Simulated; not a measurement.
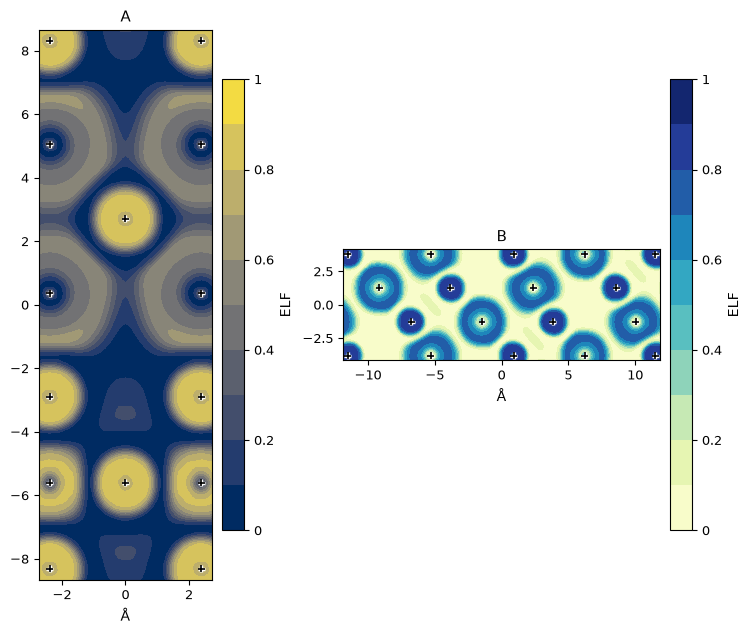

The electron localisation function of 2 systems, each on a plane through atoms (crosses mark nuclei in the plane).

The calculation used DFT, PBE, plane waves, PAW.

System 1: Ca4Bi2O, the (100) plane of the conventional cell. Space group I4/mmm; a cell that goes back to a database of computed crystals (as listed there, or changed since), not necessarily the ambient phase; started from the database structure prototype, which need not be the ambient phase.

System 2: Ca2AsI, the (110) plane of the conventional cell. Space group R-3m; started from the measured structure prototype, which need not be the ambient phase; changed on purpose from its base cell (uniaxial z strain +3.0%).

> Which map belongs to which system?

Panel A is system 1, Ca4Bi2O: the plane holds Ca, Bi and O. Ca–O (2.38 Å): the ELF peaks at about 0.85 in the valence shell of O, 0.7 Å from its nucleus, and drops to about 0.05 between the two atoms; a closed-shell, largely ionic contact. Panel B is system 2, Ca2AsI: the plane holds Ca, As and I. Ca–As (2.92 Å): the ELF peaks at about 0.75 in the valence shell of As, 1.2 Å from its nucleus, and is about 0.45 at the midpoint.

Wall times: PBE single point (4 atoms), 7.2 s; PBE relaxation (7 atoms), 30 s. They ran on 4 threads of Arm Neoverse V1. Launch command of the longer: `dft run input.yaml --threads 4 --pin off --max-ram 5529MiB --backend cpu --events-out ev --progress --plain --runs-dir out`. This isn't a like-for-like benchmark. The hosts were shared, and the program was a development build.
